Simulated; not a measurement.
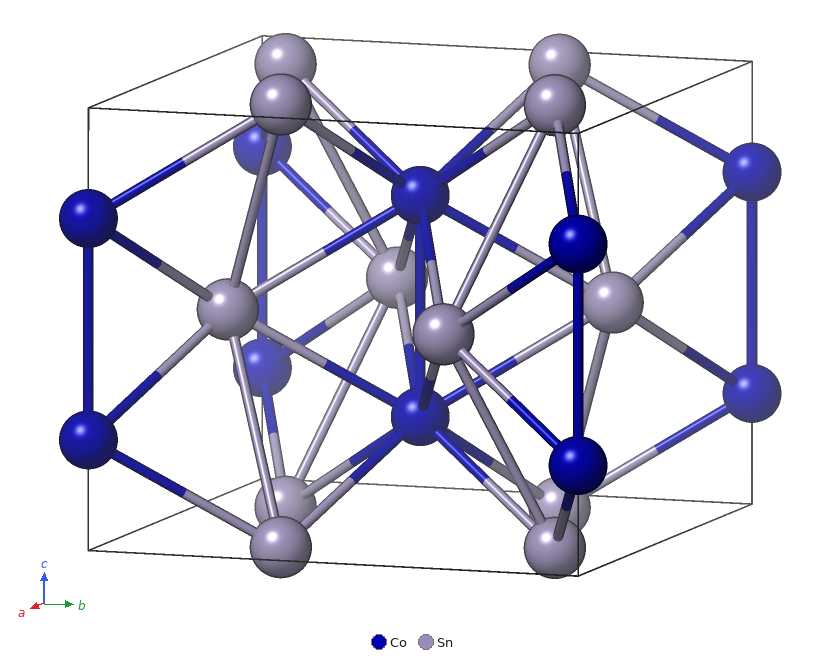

The image is a ball-and-stick drawing of a crystal, viewed slightly off an axis. The frame is the conventional unit cell; atoms at its boundary are shown with their periodic copies. Cell: a = 6.38 Å, b = 6.38 Å, c = 5.49 Å, α = 90.00°, β = 90.00°, γ = 90.00°.

The structure was taken from a structure as deposited in the Crystallography Open Database. Earlier steps of the study may have refined or changed the cell and positions. The program was used for an electronic-structure calculation on it.

Q: State composition, symmetry and coordination.

A: It has the composition CoSn₂. It is body-centred tetragonal, space group I4/mcm (No. 140). With Z = 4, the cell contains 4 Co, 8 Sn. By contacts within bonding range, the coordination numbers are Co 10 and Sn 7.

Computational set-up: DFT PBE, scalar-relativistic, plane waves, PAW, a cutoff energy of 420 eV, k-points about 0.15 Å⁻¹ apart, Gaussian smearing of 0.1 eV, no spin polarisation (a spin-restricted run, not always the ground state).

Q: Metal or not?

A: A metal: bands cross the Fermi level.

Q: How are the electrons shared out in a Bader analysis?

A: Co -0.38 e; Sn +0.19 e.

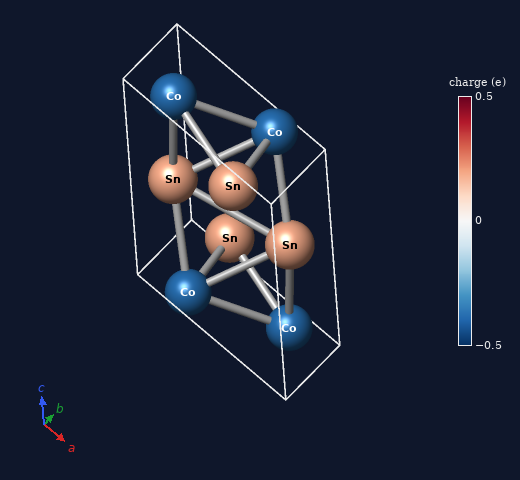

The atoms coloured by those charges. The run's cell of 6 atoms is drawn, so axes and origin can differ from the first picture.

Q: Has the structure come to rest?

A: Yes. All forces vanish to within 0.01 eV/Å. The pressure is 0.0 GPa, close to zero.

The PBE single point behind this (6 atoms in its input) took 2.5 min (wall time) on one thread of Intel Xeon Platinum 8259CL (Skylake/Cascade Lake), with a peak memory of 0.98 GiB. Launch command: `dft run input.yaml --threads 1 --pin off --max-ram 2560MiB --backend cpu --events-out ev --progress --plain --runs-dir out`. The host was shared, and the program was a development build.
